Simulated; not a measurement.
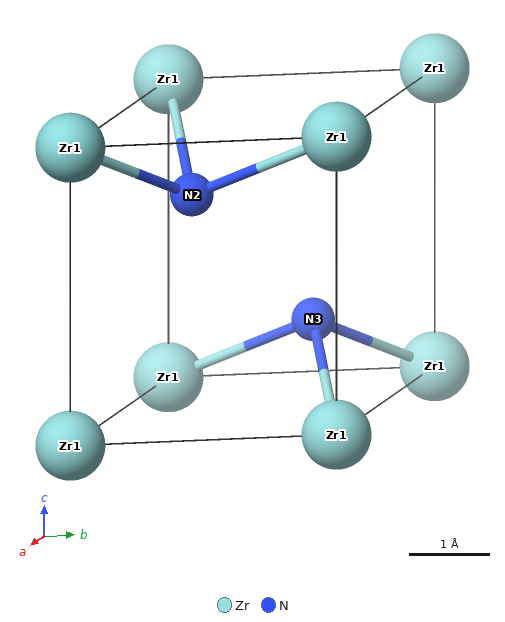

**Figure 1.** The input geometry (ball-and-stick view of the cell of the calculation, seen slightly off an axis; atoms are numbered from 1 in the order of the input).

**Single-point calculation, with input and output: ZrN₂**

- system: ZrN₂ (P-3m1, 3 atoms in the cell)
- method: DFT, PBE, dispersion d3bj, plane waves, PAW, spin-polarised

The structure derives from a Materials Project entry. Some settings of this run were made unusual or wrong on purpose. Figures and captions count atoms from 1; the log counts them from 0 in places.

Input
```yaml
crystal:
  lattice:
    - [3.3845706398, 0.0, 0.0]
    - [-1.6922853199, 2.931124155, 0.0]
    - [0.0, 0.0, 3.8938424637]
  atoms:
    - { symbol: Zr, position: [0.0, 0.0, 0.0] }
    - { symbol: "N", position: [0.6666666667, 0.3333333333, 0.7536449882] }
    - { symbol: "N", position: [0.3333333333, 0.6666666667, 0.2463550118] }
basis:
  ecutwfc: 420
kpoints:
  mp_grid: { grid: [12, 12, 10] }
hamiltonian:
  xc: pbe
  dispersion: d3bj
scf:
  occupations: { method: gaussian, width: 0.1 }
  max_iter: 80
output:
  forces: true
  eigenvalues: true
  stress: true
magnetization:
  spin_polarized: true
  initial_magnetization: 7
```

Hardware: 2 threads of Arm Neoverse V2, 24 GiB of memory available, shared host.

Command:
```bash
dft run input.yaml --threads 2 --pin off --max-ram 5120MiB --backend cpu --events-out ev --progress --plain --runs-dir out
```

Log
```
Warning: where an SCF of this run starts from atoms to list the orders of its open shells, Zr (site 0, from 0) starts with 2.00 μB on its 4d shell, in the place of the 2.33 μB that the deck gives it: its open shells can hold no more by Hund's first rule. To start from spheres of the given moment, type scf.initial_density.shell_occupations: []
Engine: dft, aarch64-unknown-linux-gnu
Pseudopotentials: kind: paw
Pseudopotential: Zr, paw, valence charge 12, recommended cutoff 420 eV (normal), Zr.paw
Pseudopotential: N, paw, valence charge 5, recommended cutoff 420 eV (normal), N.paw
Functional definition: PBE
  parameter kappa = 0.804
  parameter beta = 0.06672455060314922
  exchange = pbe_x(kappa = kappa, mu = beta*pi^2/3)
  correlation = pbe_c(beta = beta)
Crystal: 3 atoms, lattice volume = 38.629 Å³
Basis set: ecut = 420 eV, 757 PW (Γ), exchange–correlation on 48×48×54 points (8 copies of the dense FFT grid, shifted against one another)
Bands: 19, of which v1, the nominal top of the filled ones, is band 11 counted from 1 (10 counted from 0)
Symmetry: 12 space group operations
Space group: P-3m1 (ITA 164), of the structure as read, at distance tolerance 3.4e-5 Å
Magnetic group: BNS 164.85 (UNI 1315), of the structure as read, at distance tolerance 3.4e-5 Å
k-points: 162 of 1440
Non-local potential: Zr, projectors of the file, l = 0: 3, l = 1: 2, l = 2: 2, l = 3: 2
Non-local potential: N, projectors of the file, l = 0: 2, l = 1: 2, l = 2: 1
PAW form: soft (Blöchl's): semilocal exchange-correlation on the pseudo side does not see the compensation charge
PAW one-centre angular grid: Zr, 590 points (default); XC on 64 Gauss nodes
PAW one-centre angular grid: N, 110 points (default); XC on 64 Gauss nodes
Initial density: superposition of atomic densities (chi_scale 0.1, normalization cell, long waves kept (reshape's long-wave potential 0.00 eV rms))
Starting moments: Σ|m| = 7 μB on 3 of 3 sites
Initial wavefunctions: pseudopotential atomic-orbital guess
Functional: x = pbe(κ = 0.804, μ = 0.2195149727645171), c = pbe(β = 0.06672455060314922)
SCF iter   1: F=—  HF=-4937.683484 eV  |F-HF|=—  |Δ(HF+E_count)|=         —  Δρ=6.58e-2 (↑6.58e-2 ↓3.81e-2)  dr2=6.08e0  dr2_m=2.59e-1  M=7.000 μB ∫|m|=7.000 μB  β_m=0.30  ethr=3.10e-3  ⟨swp⟩=5.1  Hψ=29043  notcnv=0
Mixer restart at iter 1: flushing history
preconditioner: auto → none  [metal: Δε(μ)=0.004 eV  Ē_g=12.419 eV  σ=0.100 eV  W_gap=0.02  n_scr=8 (ndim 8)  ℏωp=22.4 eV  f_vac=0.000  D(μ)=3.76/eV (n_scr^D=52)  sad-step TF]
SCF iter   2: F=—  HF=-4951.006896 eV  |F-HF|=—  |Δ(HF+E_count)|=         —  Δρ=1.11e-1 (↑1.02e-1 ↓1.11e-1)  dr2=1.02e0  dr2_m=3.84e0  M=1.359 μB ∫|m|=1.372 μB  β_m=0.30  ethr=3.10e-3  ⟨swp⟩=2.5  Hψ=12445  notcnv=0  defer=588
Mixer restart at iter 2: flushing history
SCF iter   3: F=—  HF=-4951.221397 eV  |F-HF|=—  |Δ(HF+E_count)|=   2.15e-1  Δρ=8.06e-2 (↑7.29e-2 ↓8.06e-2)  dr2=3.10e-1  dr2_m=2.01e0  M=1.252 μB ∫|m|=1.261 μB  β_m=0.62  ethr=3.10e-3  ⟨swp⟩=2.5  Hψ=9677  notcnv=0  defer=619
SCF iter   4: F=—  HF=-4952.379512 eV  |F-HF|=—  |Δ(HF+E_count)|=    1.16e0  Δρ=2.72e-2 (↑2.72e-2 ↓1.79e-2)  dr2=1.19e-1  dr2_m=1.58e-1  M=0.673 μB ∫|m|=0.694 μB  β_m=0.59  ethr=1.41e-3  ⟨swp⟩=2.5  Hψ=11894  notcnv=0  defer=629
SCF iter   5: F=—  HF=-4952.329092 eV  |F-HF|=—  |Δ(HF+E_count)|=   5.04e-2  Δρ=9.41e-3 (↑8.20e-3 ↓9.41e-3)  dr2=2.07e-3  dr2_m=2.70e-2  M=0.453 μB ∫|m|=0.492 μB  β_m=0.75  ethr=5.39e-4  ⟨swp⟩=2.3  Hψ=10667  notcnv=0  defer=822
SCF iter   6: F=—  HF=-4952.322524 eV  |F-HF|=—  |Δ(HF+E_count)|=   6.57e-3  Δρ=5.05e-3 (↑5.05e-3 ↓2.17e-3)  dr2=4.67e-3  dr2_m=4.42e-3  M=0.273 μB ∫|m|=0.301 μB  β_m=0.87  ethr=9.41e-6  ⟨swp⟩=2.7  Hψ=12438  notcnv=0  defer=775
SCF iter   7: F=—  HF=-4952.328702 eV  |F-HF|=—  |Δ(HF+E_count)|=   6.18e-3  Δρ=1.03e-3 (↑1.03e-3 ↓6.91e-4)  dr2=4.72e-4  dr2_m=2.01e-4  M=0.140 μB ∫|m|=0.149 μB  β_m=0.94  ethr=9.41e-6  ⟨swp⟩=2.1  Hψ=9803  notcnv=0  defer=775
SCF iter   8: F=—  HF=-4952.329343 eV  |F-HF|=—  |Δ(HF+E_count)|=   6.41e-4  Δρ=8.82e-4 (↑8.69e-4 ↓8.82e-4)  dr2=1.71e-5  dr2_m=2.65e-4  M=0.111 μB ∫|m|=0.116 μB  β_m=0.97  ethr=2.14e-6  ⟨swp⟩=2.0  Hψ=8658  notcnv=0  defer=773
SCF iter   9: F=—  HF=-4952.329401 eV  |F-HF|=—  |Δ(HF+E_count)|=   5.72e-5  Δρ=4.31e-4 (↑4.18e-4 ↓4.31e-4)  dr2=5.56e-6  dr2_m=6.22e-5  M=0.062 μB ∫|m|=0.064 μB  β_m=0.95  ethr=7.76e-8  ⟨swp⟩=3.1  Hψ=10883  notcnv=0  defer=776
SCF iter  10: F=—  HF=-4952.329416 eV  |F-HF|=—  |Δ(HF+E_count)|=   1.50e-5  Δρ=2.02e-4 (↑1.89e-4 ↓2.02e-4)  dr2=3.84e-7  dr2_m=1.34e-5  M=0.031 μB ∫|m|=0.032 μB  β_m=0.98  ethr=2.53e-8  ⟨swp⟩=3.3  Hψ=11698  notcnv=0  defer=775
SCF iter  11: F=—  HF=-4952.329424 eV  |F-HF|=—  |Δ(HF+E_count)|=   7.93e-6  Δρ=1.42e-5 (↑7.96e-6 ↓1.42e-5)  dr2=8.67e-8  dr2_m=2.77e-8  M=-0.002 μB ∫|m|=0.002 μB  β_m=0.92  ethr=1.75e-9  ⟨swp⟩=3.0  Hψ=12168  notcnv=0  defer=775
SCF iter  12: F=—  HF=-4952.329424 eV  |F-HF|=—  |Δ(HF+E_count)|=   1.29e-8  Δρ=2.14e-6 (↑2.14e-6 ↓1.70e-6)  dr2=1.72e-9  dr2_m=6.93e-10  M=0.000 μB ∫|m|=0.000 μB  β_m=0.89  ethr=3.94e-10  ⟨swp⟩=2.0  Hψ=9457  notcnv=0  defer=772
SCF iter  13: F=—  HF=-4952.329424 eV  |F-HF|=—  |Δ(HF+E_count)|=   1.48e-9  Δρ=8.78e-7 (↑7.48e-7 ↓8.78e-7)  dr2=1.36e-11  dr2_m=2.31e-10  M=-0.000 μB ∫|m|=0.000 μB  β_m=0.95  ethr=7.84e-12  ⟨swp⟩=2.5  Hψ=10442  notcnv=0  defer=772
SCF iter  14: F=—  HF=-4952.329424 eV  |F-HF|=—  |Δ(HF+E_count)|=  3.01e-10  Δρ=1.80e-7 (↑7.87e-8 ↓1.80e-7)  dr2=1.27e-11  dr2_m=4.45e-12  M=-0.000 μB ∫|m|=0.000 μB  β_m=0.96  ethr=1.00e-12  ⟨swp⟩=2.1  Hψ=8876  notcnv=0  defer=772
SCF iter  15: F=-4952.329424 eV  HF=-4952.329424 eV  |F-HF|=1.36e-11  |Δ(HF+E_count)|=  1.46e-11  Δρ=1.09e-7 (↑1.09e-7 ↓6.02e-8)  dr2=1.50e-11  dr2_m=3.06e-13  M=-0.000 μB ∫|m|=0.000 μB  ethr=1.00e-12  ⟨swp⟩=5.7  Hψ=21770  notcnv=0
SCF 1 converged in 15 iterations: F = -4952.329424 eV  dr2 = 1.50e-11
  greatest PAW one-centre occupation: 0.995 electrons in one spin orbital (limit 2), on the Zr atom at site 0 (counted from 0), in its partial waves of l = 0
```

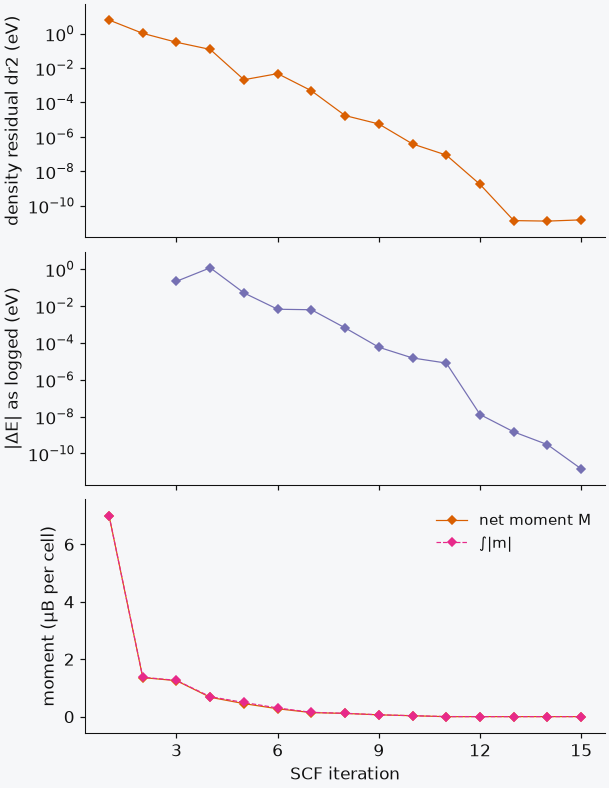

**Figure 2.** Convergence of the self-consistent field: density residual dr2, size of the energy change and magnetic moment against the SCF iteration. The residual comes down, with one marked jump up, by a factor of about 2.5, at step 6. The net moment goes from 7.0 to 0.0 μB per cell, and ∫|m| falls to zero.

```
WARN: the starting moments were not kept: the SCF closed with an absolute magnetisation of 1.7e-5 μB, where they sum to 7 μB in size (3 sites). That is at most 0.1 of that sum. Measured as dr2_m measures the in/out step, that magnetisation stands 1.1e-10 eV from none, at or under the dr2_threshold of 1.0e-7 eV: it is no larger than a step whose dr2_m would equal this threshold. The system may hold no moment; this SCF shows only that its start led to no more than that. To try another start: raise the starting moments (crystal.atoms[].spin, magnetization.per_species, magnetization.initial_magnetization, or on a non-collinear deck that types none of these the spinor_matrix: blocks that start its atoms; where the total moment is fixed, keep their sum and leave initial_magnetization as it is; typed ones take the place of any that the run laid by itself, positive ones on a crystal's lanthanoids without a Hubbard term where scf.initial_density.shell_occupations: [] is typed) or, if the notice of its spin-set hold's release reads "site moments contracting" or "site moments show no strong build", lengthen the hold (scf.mixing.spin_hold: { on: { confirm: 4 } }). Each may lead to a state that holds a moment. A second SCF, from the converged charge density, with the starting moments and any scf.initial_density.shell_occupations laid on it anew, would have followed, and was not run: the deck does not ask for one (magnetization.retry_lost_moments is false, the default). To let it run, set magnetization.retry_lost_moments: true and run the deck again, where that key's refused combinations let it; where memory then withholds it, that run's warning says so.
SCF converged after 15 iterations
Magnetization: -0.0000 μB (11.0000 up, 11.0000 down)
Absolute magnetization: 0.0000 μB (∫|ρ↑−ρ↓|, with the PAW one-centre terms)
Spin contamination: 0.0000 ħ² per cell (⟨S²⟩ above its minimum at these occupations)
Per-site moments (μB) at R_I (Å): [(-8.06728336240903e-8, 0.8979466351542872), (-7.306074317680046e-6, 0.8979466351542872), (-7.306074317683395e-6, 0.8979466351542874)]
Free energy (F): -4952.329424 eV
Harris-Foulkes:  -4952.329424 eV  (|F-HF|=1.36e-11)
Internal energy: -4952.315429 eV  (E = F + TS)
E sigma→0 (E₀):  -4952.322426 eV
Entropy (-TS):   -0.013994 eV (-4.665 meV/atom)
Fermi energy:    9.940734 eV
--- Per-component energies (eV) ---
  E_band       = -102.709600
  E_kinetic    = 588.500846
  E_local      = -1059.370583  (includes V_loc(G=0)·N_el)
  E_nonlocal   = 170.099348
  E_hartree    = 327.900122
  E_xc         = -280.853478
  E_vxc        = -342.205964  (∫ρ·V_xc dr)
  E_paw        = -3206.081852  (= ΣΔE_a)
  E_vpaw       = -115.533703  (= ΣTr[D̂ρ^β])
  E_aug_tail   = 0.000202  (compensation charges beyond the density's cutoff)
  E_ewald      = -1491.711860
  E_disp       = -0.798175  (pairwise vdW)
  E_smearing   = -0.013994  (= −TS)
  E_closure    = 0.000000  (closes the sum)
  Σ components = -4952.329424   (vs F -4952.329424, Δ=0.00e0)
--- Forces (eV/Å), atoms counted from 1 ---
  atom   1  Zr    -0.00000000     0.00000000     0.00000000
  atom   2  N      0.00000000    -0.00000000     0.00346386
  atom   3  N     -0.00000000     0.00000000    -0.00346386
  max |Σ_I F_I| component: 1.85e-17 eV/Å
--- Stress (GPa, compression-positive) ---
        0.113193       0.000000      -0.000000
        0.000000       0.113193      -0.000000
        0.000000      -0.000000       0.053761
  P = ⅓ Tr σ = 0.0934 GPa (0.934 kbar)
--- Band table (eV; the first three rows and the last of 324) ---
  k-point 0 ↑: bands = ["-37.7796", "-15.9714", "-15.6116", "-15.6116", "-4.2506", "-0.9964", "5.7483", "6.1771", "6.1771", "10.4395", "10.4395", "11.1970", "13.7107", "13.7107", "14.9304", "18.7576", "18.9979", "18.9979", "19.0621"]
  k-point 1 ↑: bands = ["-37.7792", "-15.9805", "-15.6111", "-15.6111", "-4.1916", "-1.0870", "5.8821", "6.1988", "6.1988", "10.3808", "10.3808", "11.0169", "13.6635", "13.6635", "14.9664", "18.8810", "19.0730", "19.0730", "19.2723"]
  k-point 2 ↑: bands = ["-37.7782", "-16.0040", "-15.6097", "-15.6097", "-4.0224", "-1.3342", "6.2579", "6.2579", "6.2612", "10.2316", "10.2316", "10.5312", "13.5380", "13.5380", "15.0875", "19.2033", "19.2767", "19.2767", "19.8119"]
  k-point 161 ↓: bands = ["-37.7038", "-16.1140", "-16.1140", "-15.8844", "-2.3272", "-2.3272", "6.4108", "6.4108", "8.1651", "8.8455", "9.7590", "9.7590", "14.4958", "15.4267", "15.4267", "18.7286", "18.7286", "19.6919", "24.6351"]
```

Outcome

```json
{"quantity": "outcome", "value": "converged"}
{"quantity": "space group (tolerance 0.01 Å)", "value": "P-3m1 (164)"}
{"quantity": "electrons treated", "value": "22"}
{"quantity": "free energy", "value": "−4952.3294 eV"}
{"quantity": "Fermi energy", "value": "9.941 eV"}
{"quantity": "gap on the k-point mesh", "value": "none (metallic)"}
{"quantity": "net moment of the cell", "value": "0.00 μB"}
{"quantity": "integrated absolute moment", "value": "0.00 μB"}
{"quantity": "pressure", "value": "0.09 GPa"}
{"quantity": "largest force (length of the vector)", "value": "0.003 eV/Å"}
{"quantity": "wall time", "value": "8.6 s (CPU time 16 s)"}
{"quantity": "peak memory", "value": "0.45 GiB"}
```

Remarks

A setting was made wrong on purpose: a spin that needn't suit the system (`magnetization`). The run converged; whether the setting changed the result can't be told without a sound run beside it. The program warns: starting moments were lost or changed.
